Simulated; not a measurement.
# Geometry relaxation, with input and output: BN (part 1 of 2)

The run: geometry relaxation of BN (slab, 2 atoms in the cell). Method and program: DFT PBE+D3(BJ), scalar-relativistic, plane waves, PAW, no spin polarisation.

The structure derives from an entry of the Crystallography Open Database. It belongs to a series of runs on one base structure; here: one layer taken out of the bulk.

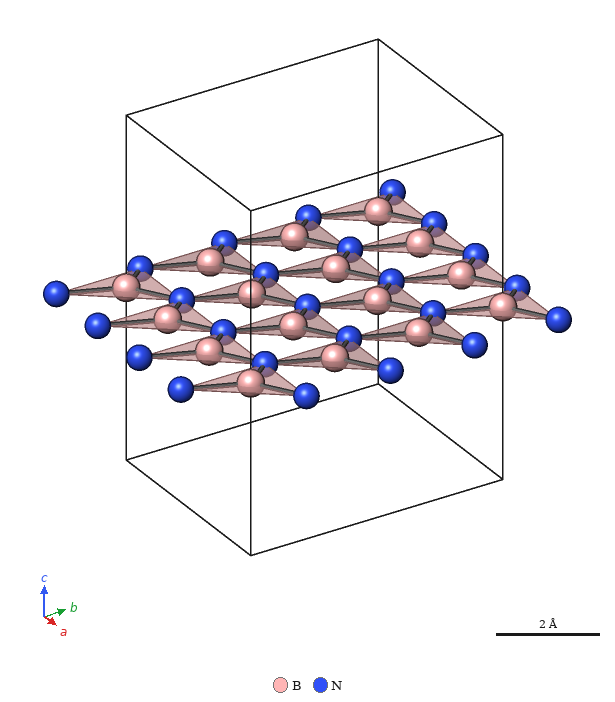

Figure 1. The structure as given in the input (polyhedral view of the 3 × 3 repeat of the cell, with the vacuum cut short, seen slightly off an axis; polyhedra are completed across the faces of the cell).

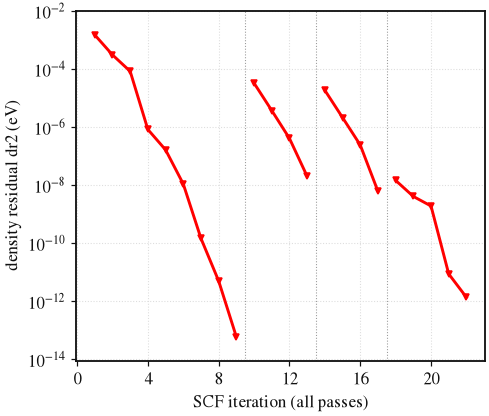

Figure 2. Convergence of the self-consistent field: density residual dr2 against the SCF iteration. The dotted lines part the SCF passes of the relaxation: geometry steps, rejected trials and re-solves on a re-selected basis. The passes take 9, 4, 4 and 5 iterations.

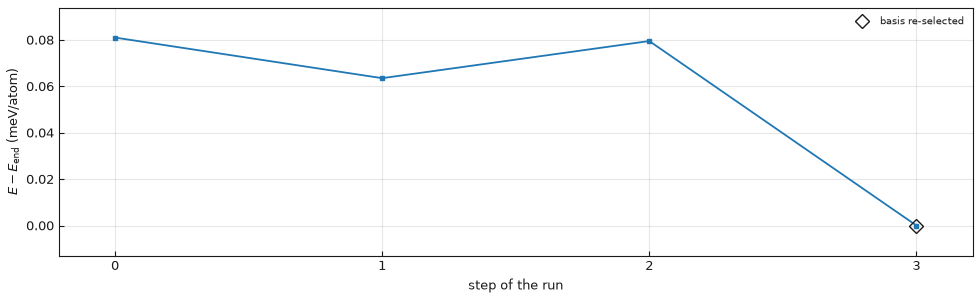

Figure 3. Progress of the relaxation, step by step (the first geometry is step 0 here and step 1 in the log). No atom moves by more than 0.005 Å relative to the cell. The energy falls by next to nothing (0.0 meV per atom) in 2 geometry steps. All forces vanish by symmetry, so only the cell relaxes. A last SCF at the same geometry on a re-selected plane-wave basis shifts the energy by −0.1 meV per atom.

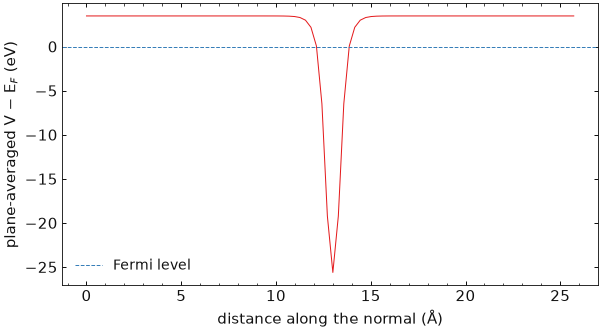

Figure 4. Plane average of the electrostatic potential energy of an electron across the cell, from the Fermi level. The vacuum level lies 3.48 eV above the Fermi level.

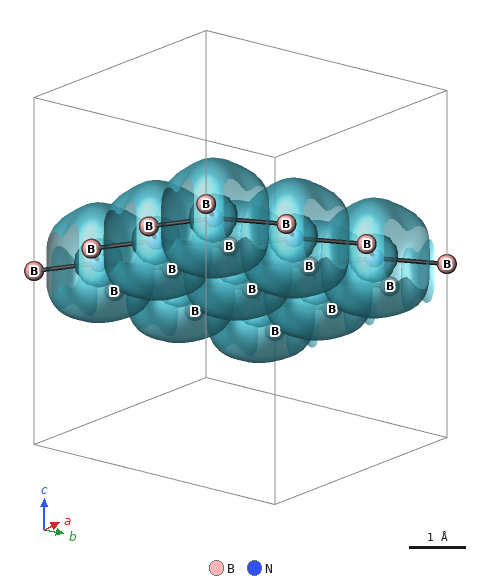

Figure 5. Isosurface of the electron localisation function at 0.65 (cyan), seen at an oblique angle. Core shells and regions of very low density are left out. Sticks mark near contacts. Counts are for one cell; the picture repeats the cell along the surface. Along the contacts the grid gives the following. B–N (1.45 Å): the ELF peaks at about 0.95 between the atoms, which marks a shared but strongly polarised pair. Core electrons are frozen (PAW), so the fields are smoothed inside the atomic spheres.

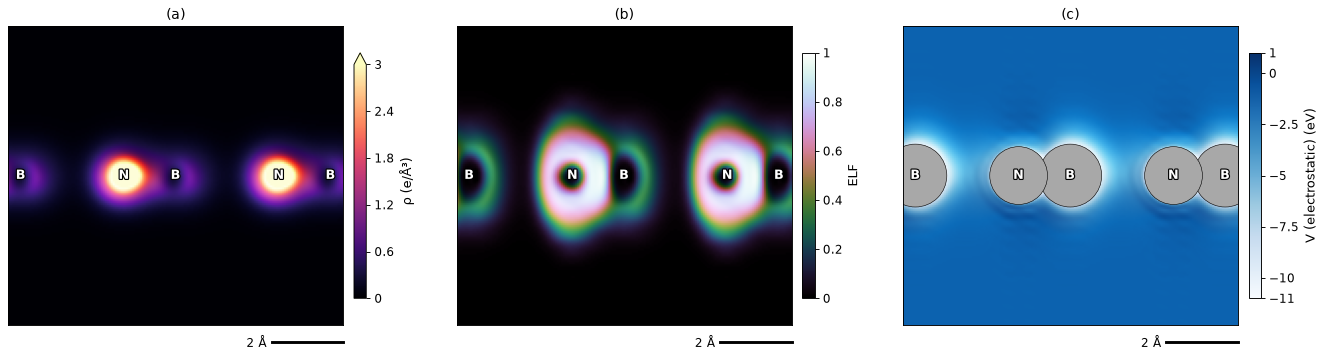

Figure 6. (a) valence pseudo-density; (b) electron localisation function; (c) electrostatic potential energy of an electron on the (110) plane of the calculation cell, a cut from vacuum to vacuum. Grey discs, where drawn, cover atomic cores. The plane passes through B and N nuclei. B–N (1.45 Å): ρ is about 1.8 e/Å³ halfway; the ELF peaks at about 0.95 between the atoms, which marks a shared but strongly polarised pair. The density dies away to nearly zero in the vacuum.

The input that produced these results follows, with the program's output.

**The input**
```yaml
crystal:
  lattice:
    - [2.5061232302, 0.0, 0.0]
    - [-1.2530616151, 2.1703663823, 0.0]
    - [0.0, 0.0, 26.0]
  atoms:
    - { symbol: B, position: [0.0, 0.0, 0.5] }
    - { symbol: "N", position: [0.6666666667, 0.3333333333, 0.5] }
  periodic: [true, true, false]
basis:
  ecutwfc: 420
kpoints:
  mp_grid: { grid: [12, 12, 1] }
hamiltonian:
  xc: pbe
  dispersion: d3bj
scf:
  occupations: { method: gaussian, width: 0.02 }
output:
  forces: true
  stress: true
  eigenvalues: true
  write_density: true
  write_potential: true
  elf: true
  volumetric_format: npy
relax:
  adjacent_minimum: "off"
  f_tol: 0.005
  max_steps: 80
  cell: { stress_2d_tol: 0.02 }
```

Launched with:
```bash
dft run input.yaml --threads 1 --pin off --max-ram 3072MiB --backend cpu --events-out ev --progress --plain --runs-dir out
```

**The program's output**
```
Engine: dft, aarch64-unknown-linux-gnu
Pseudopotentials: kind: paw
Pseudopotential: B, paw, valence charge 3, recommended cutoff 420 eV (normal), B.paw
Pseudopotential: N, paw, valence charge 5, recommended cutoff 420 eV (normal), N.paw
Functional definition: PBE
  parameter kappa = 0.804
  parameter beta = 0.06672455060314922
  exchange = pbe_x(kappa = kappa, mu = beta*pi^2/3)
  correlation = pbe_c(beta = beta)
Crystal: 2 atoms, lattice volume = 141.419 Å³
Basis set: ecut = 420 eV, 2745 PW (Γ), exchange–correlation on 36×36×360 points (8 copies of the dense FFT grid, shifted against one another)
Bands: 8, of which v1, the nominal top of the filled ones, is band 4 counted from 1 (3 counted from 0)
Symmetry: 12 space group operations
Space group: P-6m2 (ITA 187), of the structure as read, at distance tolerance 5.2e-5 Å
k-points: 19 of 144 (time reversal used)
Non-local potential: B, projectors of the file, l = 0: 2, l = 1: 2, l = 2: 1
Non-local potential: N, projectors of the file, l = 0: 2, l = 1: 2, l = 2: 1
PAW form: soft (Blöchl's): semilocal exchange-correlation on the pseudo side does not see the compensation charge
PAW one-centre angular grid: B, 110 points (default); XC on 64 Gauss nodes
PAW one-centre angular grid: N, 110 points (default); XC on 64 Gauss nodes
Initial density: superposition of atomic densities (neutral atoms: chi_scale 0, normalization atom), corrected by the library's trained network
Initial wavefunctions: pseudopotential atomic-orbital guess
Functional: x = pbe(κ = 0.804, μ = 0.2195149727645171), c = pbe(β = 0.06672455060314922)
SCF iter   1: F=—  HF=-542.579923 eV  |F-HF|=—  |Δ(HF+E_count)|=         —  Δρ=1.57e-3  dr2=1.51e-3  ethr=1.77e-3  ⟨swp⟩=8.6  Hψ=1575  notcnv=0
preconditioner: auto → none  [insulator: Δε(μ)=4.564 eV  Ē_g=15.757 eV  σ=0.020 eV  W_gap=1.00  n_scr=12 (ndim 8)  ℏωp=8.8 eV  f_vac=0.831  D(μ)=0.00/eV (n_scr^D=0)  ε∞_Penn≈1.3]
SCF iter   2: F=—  HF=-542.580881 eV  |F-HF|=—  |Δ(HF+E_count)|=   9.59e-4  Δρ=6.94e-4  dr2=3.10e-4  ethr=1.88e-5  ⟨swp⟩=4.1  Hψ=554  notcnv=0
SCF iter   3: F=—  HF=-542.581157 eV  |F-HF|=—  |Δ(HF+E_count)|=   2.76e-4  Δρ=3.05e-4  dr2=8.43e-5  ethr=3.88e-6  ⟨swp⟩=3.5  Hψ=357  notcnv=0
SCF iter   4: F=—  HF=-542.581173 eV  |F-HF|=—  |Δ(HF+E_count)|=   1.55e-5  Δρ=2.61e-5  dr2=8.36e-7  ethr=1.05e-6  ⟨swp⟩=2.9  Hψ=332  notcnv=0
SCF iter   5: F=—  HF=-542.581174 eV  |F-HF|=—  |Δ(HF+E_count)|=   1.17e-6  Δρ=1.26e-5  dr2=1.66e-7  ethr=1.05e-8  ⟨swp⟩=2.9  Hψ=339  notcnv=0
iter 6 did not close the SCF: its close was put off until two iterations running show no level that it waits for move by more than its bar (scf_convergence_deferred on its scf_iter line)
SCF iter   6: F=-542.581174 eV  HF=-542.581174 eV  |F-HF|=3.40e-8  |Δ(HF+E_count)|=   9.05e-8  Δρ=3.58e-6  dr2=1.11e-8  ethr=1.25e-9  ⟨swp⟩=16.3  Hψ=1472  notcnv=0
iter 7 did not close the SCF: its close was put off until two iterations running show no level that it waits for move by more than its bar (scf_convergence_deferred on its scf_iter line)
SCF iter   7: F=-542.581174 eV  HF=-542.581174 eV  |F-HF|=2.98e-11  |Δ(HF+E_count)|=   3.62e-8  Δρ=4.50e-7  dr2=1.48e-10  ethr=1.39e-10  ⟨swp⟩=10.4  Hψ=1287  notcnv=0
iter 8 did not close the SCF: its close was put off until two iterations running show no level that it waits for move by more than its bar (scf_convergence_deferred on its scf_iter line)
SCF iter   8: F=-542.581174 eV  HF=-542.581174 eV  |F-HF|=3.41e-12  |Δ(HF+E_count)|=  6.14e-11  Δρ=8.44e-8  dr2=5.06e-12  ethr=1.84e-12  ⟨swp⟩=5.5  Hψ=774  notcnv=0
SCF iter   9: F=-542.581174 eV  HF=-542.581174 eV  |F-HF|=2.61e-12  |Δ(HF+E_count)|=  3.52e-12  Δρ=8.80e-9  dr2=6.00e-14  ethr=1.00e-12  ⟨swp⟩=5.9  Hψ=763  notcnv=0
SCF 1 converged in 9 iterations: F = -542.581174 eV  dr2 = 6.00e-14
  greatest PAW one-centre occupation: 0.797 electrons in one spin orbital (limit 2), on the N atom at site 1 (counted from 0), in its partial waves of l = 0
relax step   1: F+E_penalty+E_count = -542.58117385 eV  Δ(F+E_penalty+E_count) = +0.000e0 eV  max|allowed force component| = 0.000e0 eV/Å  Δτ_max = 0.0000 Å  P = +0.382 N/m  Ω = 141.419 Å³  fix = [c, alpha, beta]  reactions: c +0.000 N/m  (9 SCF iters, accepted)
Crystal: 2 atoms, lattice volume = 141.591 Å³
Initial density: handed on by an earlier stage of this run
Initial wavefunctions: those handed on with the density
iter 1 solved again at ethr=3.90e-7 eV; its pass at ethr=3.10e-3 eV (dr2=3.12e-5 eV) is discarded
SCF iter   1: F=—  HF=-542.581222 eV  |F-HF|=—  |Δ(HF+E_count)|=         —  Δρ=1.45e-4  dr2=3.30e-5  ethr=3.90e-7  ⟨swp⟩=2.7  Hψ=1304  notcnv=0
preconditioner: auto → none  [insulator: Δε(μ)=4.676 eV  Ē_g=15.895 eV  σ=0.020 eV  W_gap=1.00  n_scr=12 (ndim 8)  ℏωp=8.8 eV  f_vac=0.835  D(μ)=0.00/eV (n_scr^D=0)  ε∞_Penn≈1.3]
SCF iter   2: F=—  HF=-542.581210 eV  |F-HF|=—  |Δ(HF+E_count)|=   1.24e-5  Δρ=6.37e-5  dr2=3.76e-6  ethr=3.90e-7  ⟨swp⟩=2.2  Hψ=223  notcnv=0
SCF iter   3: F=—  HF=-542.581209 eV  |F-HF|=—  |Δ(HF+E_count)|=   1.11e-6  Δρ=1.93e-5  dr2=4.12e-7  ethr=4.70e-8  ⟨swp⟩=2.6  Hψ=253  notcnv=0
SCF iter   4: F=-542.581209 eV  HF=-542.581209 eV  |F-HF|=6.89e-10  |Δ(HF+E_count)|=   9.55e-8  Δρ=5.49e-6  dr2=2.04e-8  ethr=2.50e-9  ⟨swp⟩=13.6  Hψ=1392  notcnv=0
SCF 2 converged in 4 iterations: F = -542.581209 eV  dr2 = 2.04e-8
relax step   2: F+E_penalty+E_count = -542.58120879 eV  Δ(F+E_penalty+E_count) = -3.494e-5 eV  max|allowed force component| = 6.661e-16 eV/Å  Δτ_max = 0.0000 Å  P = +0.162 N/m  Ω = 141.591 Å³  energy of the carried Pulay correction = -7.699e-5 eV  fix = [c, alpha, beta]  reactions: c +0.000 N/m  (4 SCF iters, dr2 threshold 2.00e-7 eV, accepted)
```

Run time: a run of the PBE+D3(BJ) cell relaxation behind this (2 atoms in its input) took 12 s (wall time) on one thread (processor not recorded). The program was a development build.
